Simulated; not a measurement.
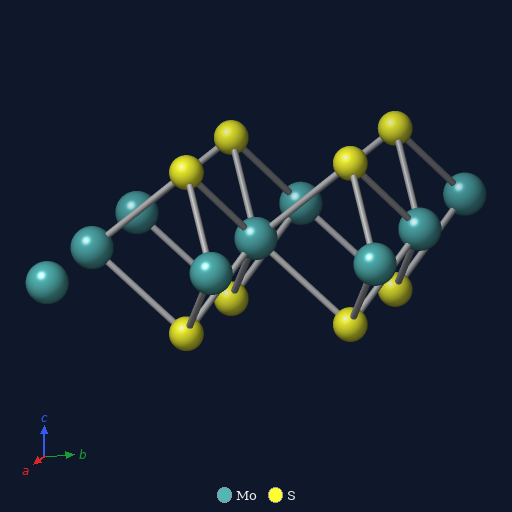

System: MoS₂, space group P-6m2 (No. 187). The picture shows the slab (repeated in the plane, vacuum cut away).

Input of the run:
```
crystal:
  lattice:
    - [3.1841260822, 0.0, 0.0]
    - [-1.5920630411, 2.757534076, 0.0]
    - [0.0, 0.0, 17.33459995]
  atoms:
    - { symbol: Mo, position: [0.0, 0.0, 0.0] }
    - { symbol: S, position: [0.3333333333, 0.6666666667, 0.91050702] }
    - { symbol: S, position: [0.3333333333, 0.6666666667, 0.08949298] }
hamiltonian:
  xc: pbesol
  pseudopotentials: { kind: paw }
kpoints:
  mp_grid: { grid: [8, 8, 2] }
scf:
  occupations: { method: fixed }
phonons:
  method: dfpt
  dielectric: true
  rigid_motions: translations
```

Run as:
```bash
dft run input.yaml --threads 2 --pin off --max-ram 5632MiB --backend cpu --events-out ev --progress --plain --runs-dir out
```

How it was computed, with an electronic-structure code: Born effective charges by linear response at the zone centre, in units of the proton charge, Cartesian axes of the given cell; plane-wave DFT, no spin polarisation. Level: PBEsol.

```json
{"setting": "k mesh", "value": "8×8×2"}
{"setting": "occupations", "value": "fixed"}
{"setting": "potentials", "value": "built-in PAW"}
{"setting": "wave cutoff", "value": "420 eV"}
{"setting": "density cutoff", "value": "1680 eV"}
{"setting": "program settings", "value": "xc grid level 2, xc grid task dfpt_response"}
```

What does the calculation give for the mean Born effective charge of each atom? The cases: Mo; S 1; S 2.

The largest in size is that of Mo, −0.75 e, and the charges add up to 0.00 e. Mo is the most anisotropic: its diagonal components run from −1.07 to −0.11 e.

```json
{"atom": "Mo", "mean Born effective charge (e)": "-0.75", "Born charge xx (e)": "-1.071", "Born charge zz (e)": "-0.114"}
{"atom": "S 1", "mean Born effective charge (e)": "0.38", "Born charge xx (e)": "0.536", "Born charge zz (e)": "0.057"}
{"atom": "S 2", "mean Born effective charge (e)": "0.38", "Born charge xx (e)": "0.536", "Born charge zz (e)": "0.057"}
```

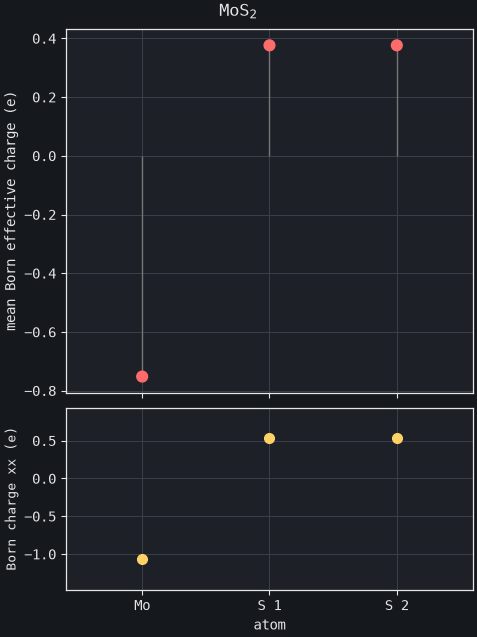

Time and hardware: the PBEsol phonon run behind this needed 62 s (wall time) on 2 threads of Arm Neoverse V2, with a peak memory of 0.83 GiB. The host was shared with other jobs. The program was a development build.
